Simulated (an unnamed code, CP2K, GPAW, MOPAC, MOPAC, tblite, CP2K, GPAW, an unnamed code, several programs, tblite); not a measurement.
# BaF2 (Frankdicksonite) from cheap methods to r2SCAN

Aim: run BaF2 (Frankdicksonite) through methods of unlike cost and see what each gets.

Method: no spin polarisation, static lattice; gaps from single points on the cell relaxed beforehand with r²SCAN, in MOPAC, tblite, CP2K, GPAW, the unnamed code (versions at each run).

## Step 1: The structure to begin with

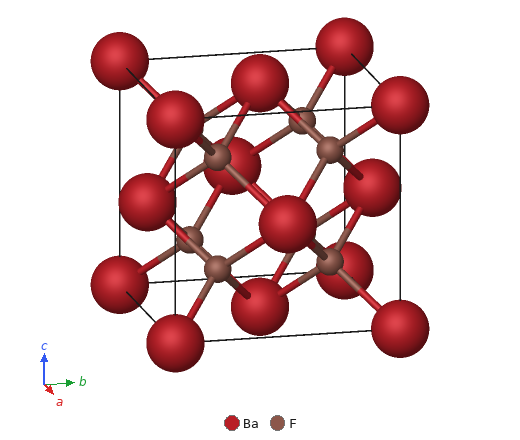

Start, viewed slightly off an axis; barium red, fluorine brown. Atoms on the faces are drawn again on the opposite ones. The cell drawn here is the conventional one.

Coordinates:

```
Ba F
1.0
     0.00000    3.09716    3.09716
     3.09716    0.00000    3.09716
     3.09716    3.09716    0.00000
Ba F
1 2
Direct
  0.00000 0.00000 0.00000
  0.25000 0.25000 0.25000
  0.75000 0.75000 0.75000
```

## Step 2: PM7 (semi-empirical, MOPAC 23.2.5)

The gap of PM6 and PM7 is a difference of Hartree-Fock-like orbital energies, with no screening; it often comes out too large, and it hangs on the parameters.

File run.mop:

```
PM7 1SCF GRADIENTS AUX(PRECISION=6) THREADS=1
crystal as a cluster of 2x2x2 conventional cells

Ba 6.194322 1 0.000000 1 0.000000 1
F 7.742903 1 1.548581 1 1.548581 1
F 10.840064 1 4.645742 1 4.645742 1
Ba 9.291484 1 3.097161 1 0.000000 1
F 10.840064 1 4.645742 1 1.548581 1
F 1.548581 1 7.742903 1 4.645742 1
Ba 9.291484 1 0.000000 1 3.097161 1
F 10.840064 1 1.548581 1 4.645742 1
F 1.548581 1 4.645742 1 7.742903 1
Ba 0.000000 1 0.000000 1 0.000000 1
F 1.548581 1 1.548581 1 1.548581 1
F 4.645742 1 4.645742 1 4.645742 1
Ba 3.097161 1 3.097161 1 0.000000 1
F 4.645742 1 4.645742 1 1.548581 1
F 7.742903 1 7.742903 1 4.645742 1
Ba 6.194322 1 6.194322 1 0.000000 1
F 7.742903 1 7.742903 1 1.548581 1
F 10.840064 1 10.840064 1 4.645742 1
Ba 9.291484 1 9.291484 1 0.000000 1
F 10.840064 1 10.840064 1 1.548581 1
F 1.548581 1 1.548581 1 4.645742 1
Ba 3.097161 1 0.000000 1 3.097161 1
F 4.645742 1 1.548581 1 4.645742 1
F 7.742903 1 4.645742 1 7.742903 1
Ba 6.194322 1 3.097161 1 3.097161 1
F 7.742903 1 4.645742 1 4.645742 1
F 10.840064 1 7.742903 1 7.742903 1
Ba 9.291484 1 6.194322 1 3.097161 1
F 10.840064 1 7.742903 1 4.645742 1
F 1.548581 1 10.840064 1 7.742903 1
Ba 6.194322 1 0.000000 1 6.194322 1
F 7.742903 1 1.548581 1 7.742903 1
F 10.840064 1 4.645742 1 10.840064 1
Ba 9.291484 1 3.097161 1 6.194322 1
F 10.840064 1 4.645742 1 7.742903 1
F 1.548581 1 7.742903 1 10.840064 1
Ba 9.291484 1 0.000000 1 9.291484 1
F 10.840064 1 1.548581 1 10.840064 1
F 1.548581 1 4.645742 1 1.548581 1
Ba 0.000000 1 6.194322 1 0.000000 1
F 1.548581 1 7.742903 1 1.548581 1
F 4.645742 1 10.840064 1 4.645742 1
Ba 3.097161 1 9.291484 1 0.000000 1
F 4.645742 1 10.840064 1 1.548581 1
F 7.742903 1 1.548581 1 4.645742 1
Ba 0.000000 1 3.097161 1 3.097161 1
F 1.548581 1 4.645742 1 4.645742 1
F 4.645742 1 7.742903 1 7.742903 1
Ba 3.097161 1 6.194322 1 3.097161 1
F 4.645742 1 7.742903 1 4.645742 1
F 7.742903 1 10.840064 1 7.742903 1
Ba 6.194322 1 9.291484 1 3.097161 1
F 7.742903 1 10.840064 1 4.645742 1
F 10.840064 1 1.548581 1 7.742903 1
Ba 0.000000 1 0.000000 1 6.194322 1
F 1.548581 1 1.548581 1 7.742903 1
F 4.645742 1 4.645742 1 10.840064 1
Ba 3.097161 1 3.097161 1 6.194322 1
F 4.645742 1 4.645742 1 7.742903 1
F 7.742903 1 7.742903 1 10.840064 1
Ba 6.194322 1 6.194322 1 6.194322 1
F 7.742903 1 7.742903 1 7.742903 1
F 10.840064 1 10.840064 1 10.840064 1
Ba 9.291484 1 9.291484 1 6.194322 1
F 10.840064 1 10.840064 1 7.742903 1
F 1.548581 1 1.548581 1 10.840064 1
Ba 3.097161 1 0.000000 1 9.291484 1
F 4.645742 1 1.548581 1 10.840064 1
F 7.742903 1 4.645742 1 1.548581 1
Ba 6.194322 1 3.097161 1 9.291484 1
F 7.742903 1 4.645742 1 10.840064 1
F 10.840064 1 7.742903 1 1.548581 1
Ba 9.291484 1 6.194322 1 9.291484 1
F 10.840064 1 7.742903 1 10.840064 1
F 1.548581 1 10.840064 1 1.548581 1
Ba 0.000000 1 9.291484 1 3.097161 1
F 1.548581 1 10.840064 1 4.645742 1
F 4.645742 1 1.548581 1 7.742903 1
Ba 0.000000 1 6.194322 1 6.194322 1
F 1.548581 1 7.742903 1 7.742903 1
F 4.645742 1 10.840064 1 10.840064 1
Ba 3.097161 1 9.291484 1 6.194322 1
F 4.645742 1 10.840064 1 7.742903 1
F 7.742903 1 1.548581 1 10.840064 1
Ba 0.000000 1 3.097161 1 9.291484 1
F 1.548581 1 4.645742 1 10.840064 1
F 4.645742 1 7.742903 1 1.548581 1
Ba 3.097161 1 6.194322 1 9.291484 1
F 4.645742 1 7.742903 1 10.840064 1
F 7.742903 1 10.840064 1 1.548581 1
Ba 6.194322 1 9.291484 1 9.291484 1
F 7.742903 1 10.840064 1 10.840064 1
F 10.840064 1 1.548581 1 1.548581 1
Ba 0.000000 1 9.291484 1 9.291484 1
F 1.548581 1 10.840064 1 10.840064 1
F 4.645742 1 1.548581 1 1.548581 1
Tv 12.388645 1 0.000000 1 0.000000 1
Tv 0.000000 1 12.388645 1 0.000000 1
Tv 0.000000 1 0.000000 1 12.388645 1
```

Launch:

```bash
> mopac run.mop
```

The log of the run, cut to the lines that bear on the results:

```text
[...]
           Empirical Formula: Ba32 F64  =    96 atoms
[...]
     SCF FIELD WAS ACHIEVED
[...]
                                                       MOPAC v23.2.5 Linux
          FINAL HEAT OF FORMATION =      -8644.35159 KCAL/MOL =  -36167.96704 KJ/MOL
          H.o.F. per unit cell    =       -270.13599 KCAL, for 32 unit cells, unit cell = Ba1 F2
          GRADIENT NORM           =        378.24983          =       38.60496 PER ATOM
          IONIZATION POTENTIAL    =          9.898810 EV
          HOMO LUMO ENERGIES (EV) =         -9.899 -8.521
          NO. OF FILLED LEVELS    =        256
          MOLECULAR WEIGHT        =       5610.4576         POINT GROUP:  C3v
          VOLUME OF UNIT CELL     =       1901.391 CUBIC ANGSTROMS
          DENSITY                 =          4.900 GRAMS/CC
                              A   =         12.389 ANGSTROMS
                              B   =         12.389 ANGSTROMS
                              C   =         12.389 ANGSTROMS
[...]
                             CARTESIAN COORDINATES
   1   Ba        6.194322000     0.000000000     0.000000000
   2    F        7.742903000     1.548581000     1.548581000
   3    F       10.840064000     4.645742000     4.645742000
   4   Ba        9.291484000     3.097161000     0.000000000
   5    F       10.840064000     4.645742000     1.548581000
   6    F        1.548581000     7.742903000     4.645742000
   7   Ba        9.291484000     0.000000000     3.097161000
   8    F       10.840064000     1.548581000     4.645742000
   9    F        1.548581000     4.645742000     7.742903000
  10   Ba        0.000000000     0.000000000     0.000000000
  11    F        1.548581000     1.548581000     1.548581000
  12    F        4.645742000     4.645742000     4.645742000
  13   Ba        3.097161000     3.097161000     0.000000000
[...]
 * JOB ENDED NORMALLY *
[...]
```

Hardware: 1 thread of Intel Xeon Platinum 8375C at 2.90GHz (Ice Lake), shared host.

Gap 1.38 eV. The 96 atoms of the cluster fold only a few k-points onto the zone centre, so gap and energy may not be converged in the cluster's size.

Further single points at scaled volumes (the reference cell, shape and fractional coordinates held; logs not shown):

| volume (Å³/atom) | energy (meV/atom, from the lowest) |
| --- | --- |
| 17.43 | 0.0 |
| 18.62 | 50.1 |
| 19.81 | 117.8 |
| 20.99 | 199.3 |
| 22.18 | 311.4 |

The lowest point lies at the end of the range, so no fit is made.

## Step 3: PBE/DZVP (small basis, CP2K 2026.2)

A small atomic basis brings errors of its own in gap and pressure, and the grid adds noise to the pressure.

File run.inp:

```
&GLOBAL
 PROJECT run
 RUN_TYPE ENERGY_FORCE
 PRINT_LEVEL LOW
&END GLOBAL
&FORCE_EVAL
 METHOD QS
 STRESS_TENSOR ANALYTICAL
 &DFT
  BASIS_SET_FILE_NAME BASIS_MOLOPT
  POTENTIAL_FILE_NAME GTH_POTENTIALS
  &QS
   EXTRAPOLATION USE_GUESS
  &END QS
  &MGRID
   CUTOFF 700
   REL_CUTOFF 50
  &END MGRID
  &XC
   &XC_FUNCTIONAL PBE
   &END XC_FUNCTIONAL
  &END XC
  &KPOINTS
   SCHEME MONKHORST-PACK 5 5 5
   SYMMETRY F
   FULL_GRID F
  &END KPOINTS
  &SCF
   ADDED_MOS 9
   EPS_SCF 1e-6
   MAX_SCF 80
   &DIAGONALIZATION
   &END DIAGONALIZATION
   &MIXING
    METHOD BROYDEN_MIXING
    ALPHA 0.3
   &END MIXING
   &SMEAR
    METHOD FERMI_DIRAC
    ELECTRONIC_TEMPERATURE [K] 232
   &END SMEAR
   &PRINT
    &ITERATION_INFO
    &END ITERATION_INFO
   &END PRINT
  &END SCF
  &PRINT
   &BAND_STRUCTURE
    FILE_NAME bands.bs
    ADDED_MOS 6
    &KPOINT_SET
     UNITS B_VECTOR
     SPECIAL_POINT 0.00000000 0.00000000 0.00000000
     NPOINTS 0
    &END KPOINT_SET
    &KPOINT_SET
     UNITS B_VECTOR
     SPECIAL_POINT 0.50000000 0.00000000 0.50000000
     NPOINTS 0
    &END KPOINT_SET
    &KPOINT_SET
     UNITS B_VECTOR
     SPECIAL_POINT 0.62500000 0.25000000 0.62500000
     NPOINTS 0
    &END KPOINT_SET
    &KPOINT_SET
     UNITS B_VECTOR
     SPECIAL_POINT 0.37500000 0.37500000 0.75000000
     NPOINTS 0
    &END KPOINT_SET
    &KPOINT_SET
     UNITS B_VECTOR
     SPECIAL_POINT 0.50000000 0.50000000 0.50000000
     NPOINTS 0
    &END KPOINT_SET
    &KPOINT_SET
     UNITS B_VECTOR
     SPECIAL_POINT 0.50000000 0.25000000 0.75000000
     NPOINTS 0
    &END KPOINT_SET
    &KPOINT_SET
     UNITS B_VECTOR
     SPECIAL_POINT 0.00000000 0.22916700 -0.22916700
     NPOINTS 0
    &END KPOINT_SET
    &KPOINT_SET
     UNITS B_VECTOR
     SPECIAL_POINT 0.25000000 0.00000000 0.00000000
     NPOINTS 0
    &END KPOINT_SET
    &KPOINT_SET
     UNITS B_VECTOR
     SPECIAL_POINT 0.00000000 0.25000000 0.00000000
     NPOINTS 0
    &END KPOINT_SET
    &KPOINT_SET
     UNITS B_VECTOR
     SPECIAL_POINT 0.00000000 0.00000000 0.25000000
     NPOINTS 0
    &END KPOINT_SET
    &KPOINT_SET
     UNITS B_VECTOR
     SPECIAL_POINT 0.25000000 0.25000000 0.00000000
     NPOINTS 0
    &END KPOINT_SET
    &KPOINT_SET
     UNITS B_VECTOR
     SPECIAL_POINT 0.25000000 0.00000000 0.25000000
     NPOINTS 0
    &END KPOINT_SET
    &KPOINT_SET
     UNITS B_VECTOR
     SPECIAL_POINT 0.00000000 0.25000000 0.25000000
     NPOINTS 0
    &END KPOINT_SET
    &KPOINT_SET
     UNITS B_VECTOR
     SPECIAL_POINT 0.25000000 0.25000000 0.25000000
     NPOINTS 0
    &END KPOINT_SET
   &END BAND_STRUCTURE
  &END PRINT
 &END DFT
 &SUBSYS
  &CELL
   A 4.38004744 0.00000000 0.00000000
   B 2.19002372 3.79323235 0.00000000
   C 2.19002372 1.26441078 3.57629376
  &END CELL
  &COORD
   SCALED
   Ba 0.00000000 -0.00000000 -0.00000000
   F 0.25000000 0.25000000 0.25000000
   F 0.75000000 0.75000000 0.75000000
  &END COORD
  &KIND Ba
   BASIS_SET DZVP-MOLOPT-SR-GTH
   POTENTIAL GTH-PBE
  &END KIND
  &KIND F
   BASIS_SET DZVP-MOLOPT-SR-GTH
   POTENTIAL GTH-PBE
  &END KIND
 &END SUBSYS
 &PRINT
  &STRESS_TENSOR
  &END STRESS_TENSOR
  &FORCES
  &END FORCES
 &END PRINT
&END FORCE_EVAL
```

Launch:

```bash
> cp2k.psmp -i run.inp
```

The log of the run, cut to the lines that bear on the results:

```text
[...]
 CP2K| version string:                                       CP2K version 2026.2
[...]
                             - Atoms:                                          3
[...]
                             - Spherical basis functions:                     40
[...]
 Number of electrons:                                                         24
[...]
  *** SCF run converged in    12 steps ***
[...]
  Overlap energy of the core charge distribution:               0.00000000000000
  Self energy of the core charge distribution:               -180.86464169914757
  Core Hamiltonian energy:                                     46.62259466855216
  Hartree energy:                                              73.23848771148879
  Exchange-correlation energy:                                -13.22412049040357
  Electronic entropic energy:                                  -0.00000000000000
  Fermi energy:                                                 0.10373897466579
  Total energy:                                               -74.22767980951021
  Total energy (extrapolated to T->0):                        -74.22767980951021
[...]
 ENERGY| Total FORCE_EVAL ( QS ) energy [hartree]            -74.227677682436905
[...]
```

Gap 6.96 eV; pressure 3.3 GPa.

Further single points at scaled volumes (the reference cell, shape and fractional coordinates held; logs not shown):

| volume (Å³/atom) | energy (meV/atom, from the lowest) |
| --- | --- |
| 17.43 | 136.1 |
| 18.62 | 51.7 |
| 19.81 | 10.4 |
| 20.99 | 0.0 |
| 22.18 | 13.1 |

A third-order Birch-Murnaghan fit gives V₀ = 20.86 Å³ an atom and B₀ = 56 GPa, with shape and fractional coordinates held.

## Step 4: PBE/single-zeta (small basis, GPAW 26.7.0)

File run.py:

```python
import json
from ase import Atoms
from gpaw import GPAW, PW, FermiDirac

atoms = Atoms(['Ba', 'F', 'F'],
              cell=[[0.0, 3.09716124, 3.09716124], [3.09716124, 0.0, 3.09716124], [3.09716124, 3.09716124, 0.0]],
              scaled_positions=[[0.0, 0.0, 0.0], [0.25, 0.25, 0.25], [0.75, 0.75, 0.75]],
              pbc=True)
calc = GPAW(mode='lcao', basis='sz(dzp)', h=0.2, xc='PBE', kpts={'size': (6, 6, 6), 'gamma': True},
            occupations=FermiDirac(0.02), maxiter=100, legacy_gpaw=True, txt='gpaw.txt')
atoms.calc = calc
res = {'energy': atoms.get_potential_energy(force_consistent=True)}
res['electrons'] = calc.get_number_of_electrons()
res['k'] = calc.get_ibz_k_points().tolist()
res['levels'] = [calc.get_eigenvalues(kpt=i).tolist() for i in range(len(res['k']))]
points = [[0.0, 0.0, 0.0], [0.5, 0.0, 0.5], [0.625, 0.25, 0.625], [0.375, 0.375, 0.75], [0.5, 0.5, 0.5], [0.5, 0.25, 0.75], [0.0, 0.229167, -0.229167]]
bands = calc.fixed_density(kpts=points, symmetry='off', txt='bands.txt')
res['points'] = [bands.get_eigenvalues(kpt=i).tolist() for i in range(len(points))]
json.dump(res, open('results.json', 'w'))
print('free energy (eV):', round(res['energy'], 5))
```

Launch:

```bash
> python run.py
```

The log of the run, cut to the lines that bear on the results:

```text
[...]
    cutoffs:
[...]
  Total Charge: 0.000000
[...]
Number of atoms: 3
[...]
Number of bands in calculation: 13
Number of valence electrons: 24
[...]
iter:   1   -14.814368        c
[...]
iter:   9   -13.399535c       c -4.85c
Converged after 9 iterations.
Dipole moment: (-3.558258, -3.558258, -3.558258) |e|*Ang
Energy contributions relative to reference atoms: (reference = -226706.004082)
Kinetic:        +42.790189
Potential:      -38.032182
External:        +0.000000
XC:             -20.757171
Entropy (-ST):   -0.000000
Local:           +2.599629
SIC:             +0.000000
--------------------------
Free energy:    -13.399535
Extrapolated:   -13.399535
[...]
 Kpt  Band  Eigenvalues  Occupancy
  0    10      2.64221    2.00000
  0    11      2.64556    2.00000
  0    12      8.94845    0.00000
  1    10      2.65270    2.00000
  1    11      2.65500    2.00000
  1    12      9.75187    0.00000
Fermi level: 4.05912
Gap: 6.293 eV
Transition (v -> c):
  (s=0, k=3, n=11, [0.33, 0.17, 0.17]) -> (s=0, k=0, n=12, [0.00, 0.00, 0.00])
Direct/indirect transitions are different
Direct gap: 6.303 eV
Transition at: (s=0, k=0, n=11, [0.00, 0.00, 0.00])
free energy (eV): -13.39954
```

Gap 6.29 eV.

## Step 5: PBE/SZV (small basis, CP2K 2026.2)

File run.inp:

```
&GLOBAL
 PROJECT run
 RUN_TYPE ENERGY_FORCE
 PRINT_LEVEL LOW
&END GLOBAL
&FORCE_EVAL
 METHOD QS
 STRESS_TENSOR ANALYTICAL
 &DFT
  BASIS_SET_FILE_NAME BASIS_MOLOPT
  POTENTIAL_FILE_NAME GTH_POTENTIALS
  &QS
   EXTRAPOLATION USE_GUESS
  &END QS
  &MGRID
   CUTOFF 700
   REL_CUTOFF 50
  &END MGRID
  &XC
   &XC_FUNCTIONAL PBE
   &END XC_FUNCTIONAL
  &END XC
  &KPOINTS
   SCHEME MONKHORST-PACK 5 5 5
   SYMMETRY F
   FULL_GRID F
  &END KPOINTS
  &SCF
   ADDED_MOS 9
   EPS_SCF 1e-6
   MAX_SCF 80
   &DIAGONALIZATION
   &END DIAGONALIZATION
   &MIXING
    METHOD BROYDEN_MIXING
    ALPHA 0.3
   &END MIXING
   &SMEAR
    METHOD FERMI_DIRAC
    ELECTRONIC_TEMPERATURE [K] 232
   &END SMEAR
   &PRINT
    &ITERATION_INFO
    &END ITERATION_INFO
   &END PRINT
  &END SCF
  &PRINT
   &BAND_STRUCTURE
    FILE_NAME bands.bs
    ADDED_MOS 6
    &KPOINT_SET
     UNITS B_VECTOR
     SPECIAL_POINT 0.00000000 0.00000000 0.00000000
     NPOINTS 0
    &END KPOINT_SET
    &KPOINT_SET
     UNITS B_VECTOR
     SPECIAL_POINT 0.50000000 0.00000000 0.50000000
     NPOINTS 0
    &END KPOINT_SET
    &KPOINT_SET
     UNITS B_VECTOR
     SPECIAL_POINT 0.62500000 0.25000000 0.62500000
     NPOINTS 0
    &END KPOINT_SET
    &KPOINT_SET
     UNITS B_VECTOR
     SPECIAL_POINT 0.37500000 0.37500000 0.75000000
     NPOINTS 0
    &END KPOINT_SET
    &KPOINT_SET
     UNITS B_VECTOR
     SPECIAL_POINT 0.50000000 0.50000000 0.50000000
     NPOINTS 0
    &END KPOINT_SET
    &KPOINT_SET
     UNITS B_VECTOR
     SPECIAL_POINT 0.50000000 0.25000000 0.75000000
     NPOINTS 0
    &END KPOINT_SET
    &KPOINT_SET
     UNITS B_VECTOR
     SPECIAL_POINT 0.00000000 0.22916700 -0.22916700
     NPOINTS 0
    &END KPOINT_SET
    &KPOINT_SET
     UNITS B_VECTOR
     SPECIAL_POINT 0.25000000 0.00000000 0.00000000
     NPOINTS 0
    &END KPOINT_SET
    &KPOINT_SET
     UNITS B_VECTOR
     SPECIAL_POINT 0.00000000 0.25000000 0.00000000
     NPOINTS 0
    &END KPOINT_SET
    &KPOINT_SET
     UNITS B_VECTOR
     SPECIAL_POINT 0.00000000 0.00000000 0.25000000
     NPOINTS 0
    &END KPOINT_SET
    &KPOINT_SET
     UNITS B_VECTOR
     SPECIAL_POINT 0.25000000 0.25000000 0.00000000
     NPOINTS 0
    &END KPOINT_SET
    &KPOINT_SET
     UNITS B_VECTOR
     SPECIAL_POINT 0.25000000 0.00000000 0.25000000
     NPOINTS 0
    &END KPOINT_SET
    &KPOINT_SET
     UNITS B_VECTOR
     SPECIAL_POINT 0.00000000 0.25000000 0.25000000
     NPOINTS 0
    &END KPOINT_SET
    &KPOINT_SET
     UNITS B_VECTOR
     SPECIAL_POINT 0.25000000 0.25000000 0.25000000
     NPOINTS 0
    &END KPOINT_SET
   &END BAND_STRUCTURE
  &END PRINT
 &END DFT
 &SUBSYS
  &CELL
   A 4.38004744 0.00000000 0.00000000
   B 2.19002372 3.79323235 0.00000000
   C 2.19002372 1.26441078 3.57629376
  &END CELL
  &COORD
   SCALED
   Ba 0.00000000 -0.00000000 -0.00000000
   F 0.25000000 0.25000000 0.25000000
   F 0.75000000 0.75000000 0.75000000
  &END COORD
  &KIND Ba
   BASIS_SET SZV-MOLOPT-SR-GTH
   POTENTIAL GTH-PBE
  &END KIND
  &KIND F
   BASIS_SET SZV-MOLOPT-SR-GTH
   POTENTIAL GTH-PBE
  &END KIND
 &END SUBSYS
 &PRINT
  &STRESS_TENSOR
  &END STRESS_TENSOR
  &FORCES
  &END FORCES
 &END PRINT
&END FORCE_EVAL
```

Launch:

```bash
> cp2k.psmp -i run.inp
```

The log of the run, cut to the lines that bear on the results:

```text
[...]
 CP2K| version string:                                       CP2K version 2026.2
[...]
                             - Atoms:                                          3
[...]
                             - Spherical basis functions:                     13
[...]
 Number of electrons:                                                         24
[...]
  *** SCF run converged in    11 steps ***
[...]
  Overlap energy of the core charge distribution:               0.00000000000000
  Self energy of the core charge distribution:               -180.86464169914757
  Core Hamiltonian energy:                                     50.03839140266604
  Hartree energy:                                              70.59171282408710
  Exchange-correlation energy:                                -13.76266285238297
  Electronic entropic energy:                                  -0.00000000000000
  Fermi energy:                                                 0.31583778906822
  Total energy:                                               -73.99720032477741
  Total energy (extrapolated to T->0):                        -73.99720032477741
[...]
 ENERGY| Total FORCE_EVAL ( QS ) energy [hartree]            -73.997207253637768
[...]
```

Gap 3.20 eV; pressure 11.5 GPa.

Further single points at scaled volumes (the reference cell, shape and fractional coordinates held; logs not shown):

| volume (Å³/atom) | energy (meV/atom, from the lowest) |
| --- | --- |
| 17.43 | 375.6 |
| 18.62 | 207.6 |
| 19.81 | 98.6 |
| 20.99 | 32.7 |
| 22.18 | 0.0 |

The lowest point lies at the end of the range, so no fit is made.

## Step 6: coarse PBE (low cutoff and mesh, the unnamed code)

File input.yaml:

```yaml
crystal:
  lattice:
    - [0.0, 3.0971612441, 3.0971612441]
    - [3.0971612441, 0.0, 3.0971612441]
    - [3.0971612441, 3.0971612441, 0.0]
  atoms:
    - { symbol: Ba, position: [0.0, 0.0, 0.0] }
    - { symbol: F, position: [0.25, 0.25, 0.25] }
    - { symbol: F, position: [0.75, 0.75, 0.75] }
kpoints:
  mp_grid: { grid: [4, 4, 4] }
  band_path:
    path:
      - [0.0, 0.0, 0.0]
      - [0.5, 0.0, 0.5]
      - [0.625, 0.25, 0.625]
      - [0.375, 0.375, 0.75]
      - [0.5, 0.5, 0.5]
      - [0.5, 0.25, 0.75]
      - [0.0, 0.229167, -0.229167]
    npoints: 1
hamiltonian:
  xc: pbe
scf:
  occupations: { method: fermi_dirac, width: 0.02 }
  n_extra_bands: 4
output:
  forces: true
  stress: true
  eigenvalues: true
basis:
  ecutwfc: 260
```

Launch:

```bash
> dft run input.yaml --threads 2 --pin off --max-ram 2764MiB --backend cpu --events-out ev --progress --plain --runs-dir out
```

The log of the run, cut to the lines that bear on the results:

```text
Warning: basis.ecutwfc = 260 eV is below the records' recommended 420 eV, and the density's cutoff is lower with it unless basis.ecutrho_ratio is high enough to keep the records' density cutoff: compare with a run at a higher cutoff
Warning: RAYON_NUM_THREADS=2 ignored (pool sized by the plan → 2); use --threads N
scf.n_extra_bands = 4 over 12 filled bands (N_el = 24.0): the run solves 16 bands
[...]
Pseudopotentials: kind: paw
Pseudopotential: Ba, paw, valence charge 10, recommended cutoff 420 eV (normal), Ba.paw
[...]
--- Forces (eV/Å), atoms counted from 1 ---
  atom   1  Ba    -0.00000000     0.00000000     0.00000000
  atom   2  F      0.00000000     0.00000000     0.00000000
  atom   3  F     -0.00000000     0.00000000    -0.00000000
[...]
--- Stress (GPa, compression-positive) ---
        2.796509      -0.000000      -0.000000
        0.000000       2.796509       0.000000
       -0.000000      -0.000000       2.796509
  P = ⅓ Tr σ = 2.7965 GPa (27.965 kbar)
--- Band table (eV; the first three rows and the last of 8) ---
  k-point 0: bands = ["-19.8433", "-16.1957", "-16.0717", "-4.6586", "-4.6586", "-4.6586", "1.6153", "1.6153", "1.6153", "3.1553", "3.1553", "3.1553", "9.9415", "12.4472", "12.4472", "14.6181"]
[...]
```

It took 0.37 s on 2 threads of Intel Xeon Platinum 8375C at 2.90GHz (Ice Lake), shared host; peak memory 0.32 GiB.

Gap 6.76 eV; pressure 2.8 GPa.

Further single points at scaled volumes (the reference cell, shape and fractional coordinates held; logs not shown):

| volume (Å³/atom) | energy (meV/atom, from the lowest) |
| --- | --- |
| 18.22 | 63.2 |
| 19.01 | 45.3 |
| 19.81 | 41.9 |
| 20.60 | 39.4 |
| 21.39 | 0.0 |
| 22.18 | 3.1 |

No fit is made from these points.

[end of part 1 of 2]
